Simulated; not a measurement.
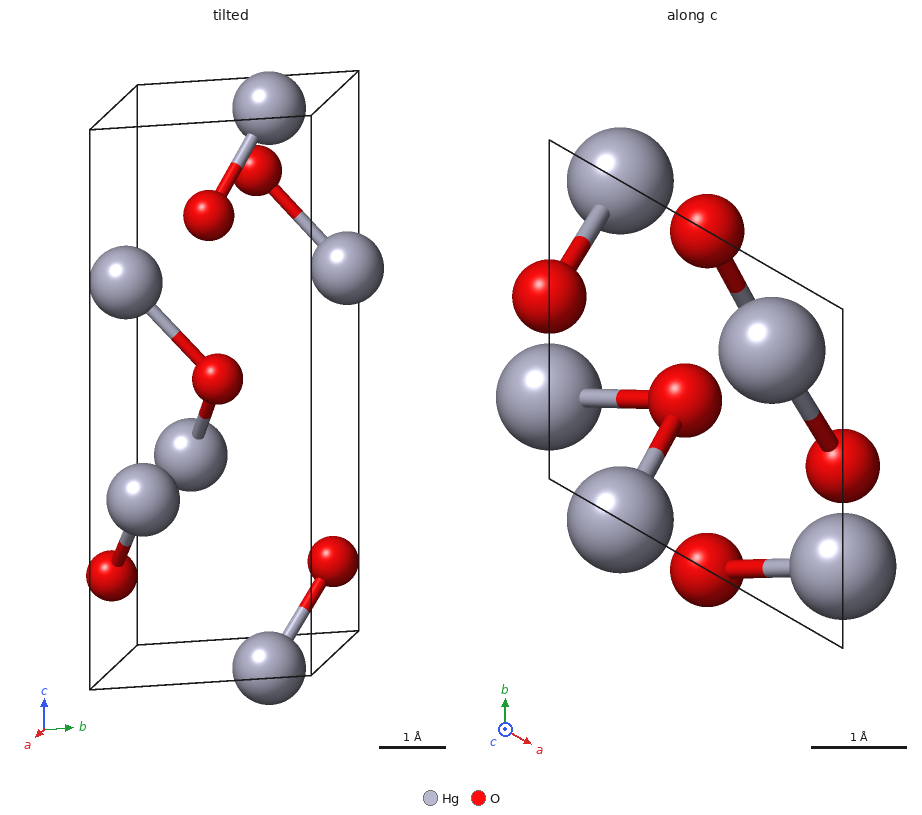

The image is a ball-and-stick drawing of a crystal, viewed slightly off an axis and along the c axis. The wireframe shows the conventional unit cell.

HgO, space group P3_221 (No. 154), a = 3.567 Å, b = 3.567 Å, c = 8.743 Å, α = 90.00°, β = 90.00°, γ = 120.00°. Source of the structure: a structure listed in the Materials Project. Earlier steps of the study, as a rule a relaxation of our own, may have changed the cell and positions, so they can lie some per cent off the listed ones. A calculation with the program used it as input.

This one geometry was computed with an electronic-structure code (DFT, plane waves, PAW) at three levels of theory: HSE06, PBE and r2SCAN.

Q: Which level gives the highest pressure at this volume, and what does that say about its equilibrium volume?

A: Highest: PBE (6.0 GPa), which points to the largest equilibrium volume. Lowest, with the smallest volume: HSE06 (1.6 GPa) and r2SCAN (1.7 GPa). Levels within 0.5 GPa of each other can't be told apart.

Q: How does the band gap change with the level of theory?

A: PBE: a gap of 1.33 eV, indirect; r2SCAN: a gap of 1.59 eV, indirect; HSE06: a gap of 2.43 eV, indirect.

Q: Collect the results in a table.

A:
| level | cutoff (eV) | k-mesh of the run's cell | gap (eV) | pressure (GPa) |
| --- | --- | --- | --- | --- |
| HSE06 | 420 | 6×6×2 | 2.43 | 1.6 |
| PBE | 420 | 12×12×4 | 1.33 | 6.0 |
| r2SCAN | 500 | 12×12×4 | 1.59 | 1.7 |

Gaps are taken on the k-mesh or band path of each run.

Wall time of the runs with 6 atoms in the input: PBE single point, 7 s; r2SCAN single point, 17 s; HSE06 single point, 78 s. They ran on 4 threads of Arm Neoverse V2. Launch command: `dft run input.yaml --threads 4 --pin off --max-ram 4608MiB --backend cpu --events-out ev --progress --plain --runs-dir out`. This isn't a like-for-like benchmark. The hosts were shared with other jobs. The program was a development build.
